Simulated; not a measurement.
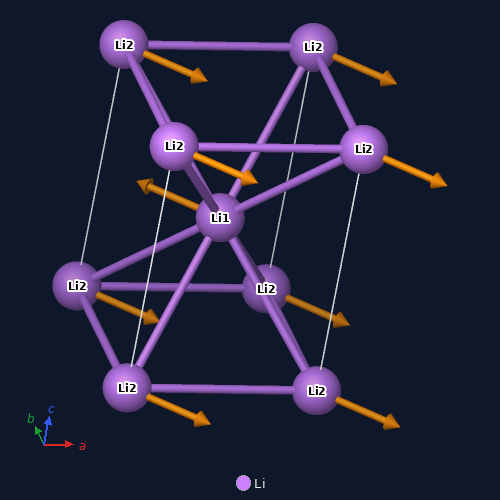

The system is Li (Fm-3m, No. 225; 2 atoms in the cell); the picture shows the reference structure; orange arrows give the pattern of the mode. The energy is mapped over a normal mode and a strain (zone-centre modes of the 2-atom cell of this scan, which folds in the wave vector (0, 1/2, 1/2) of the primitive cell) (x, y and z along the cube axes). Coordinates scanned: (1) amplitude of mode 4 (255 cm⁻¹), largest displacement in the unstrained cell; (2) equal normal strain along x, y and z. Nothing is relaxed (the pattern is fixed in fractional coordinates). The grid has 11 × 7 points; 42 points were computed and 35 follow by symmetry. Points are written as (first, second). Energies: meV per cell, counted from the lowest grid point. Computed with DFT PBE+D3(BJ), scalar-relativistic, plane waves, PAW. Settings: cutoff 520 eV, k-mesh 16×16×12 in the order of the run's cell vectors, gaussian smearing 0.15 eV, no spin polarisation.

Its coordinates:

```xyz
2
Lattice="0.0000 -2.0886 -2.0886 0.0000 2.0886 -2.0886 4.1772 0.0000 0.0000" Properties=species:S:1:pos:R:3 pbc="T T T"
Li    2.0886    0.0000   -2.0886
Li    0.0000    0.0000    0.0000
```

Range: amplitude of mode 4 (255 cm⁻¹), largest displacement in the unstrained cell from −0.425 to 0.425 Å; equal normal strain along x, y and z from −2.50 to 2.50 %.

What landscape does the calculation give?

Answer. The lowest grid point is at (0.000 Å, 0.00 %). No other kind of well shows on this grid. The highest grid point, (−0.425 Å, −2.50 %), lies 300 meV above the lowest.

| second ↓, first → | −0.425 | −0.340 | −0.255 | −0.170 | −0.085 | 0.000 | 0.085 | 0.170 | 0.255 | 0.340 | 0.425 |
| --- | --- | --- | --- | --- | --- | --- | --- | --- | --- | --- | --- |
| 2.50 | 285 | 190 | 112 | 55 | 21 | 9 | 21 | 55 | 112 | 190 | 285 |
| 1.67 | 283 | 186 | 108 | 51 | 16 | 4 | 16 | 51 | 108 | 186 | 283 |
| 0.83 | 282 | 185 | 106 | 48 | 13 | 1 | 13 | 48 | 106 | 185 | 282 |
| 0.00 | 283 | 186 | 106 | 48 | 12 | 0 | 12 | 48 | 106 | 186 | 283 |
| −0.83 | 287 | 188 | 109 | 50 | 13 | 1 | 13 | 50 | 109 | 188 | 287 |
| −1.67 | 292 | 193 | 113 | 54 | 17 | 5 | 17 | 54 | 113 | 193 | 292 |
| −2.50 | 300 | 200 | 120 | 60 | 23 | 11 | 23 | 60 | 120 | 200 | 300 |

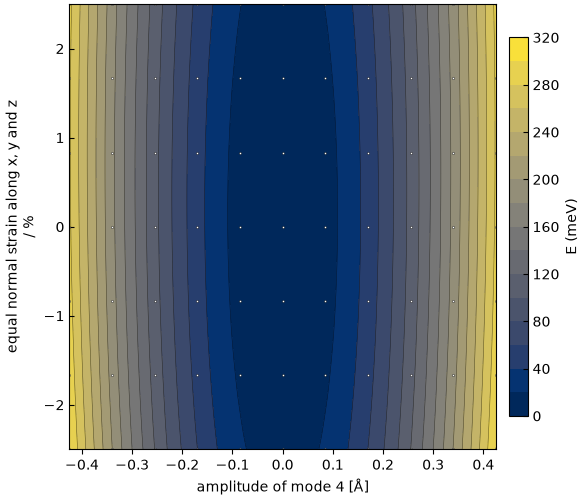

The picture shows filled contours, dots at the grid points. Between grid points the surface is interpolated.

Each point was launched as `dft run input.yaml --threads 1 --pin off --max-ram 2048MiB --backend cpu --events-out ev --progress --plain --runs-dir out`. The whole map (42 points run) took 6.8 min on 1 thread of Arm Neoverse V1, on a shared host.
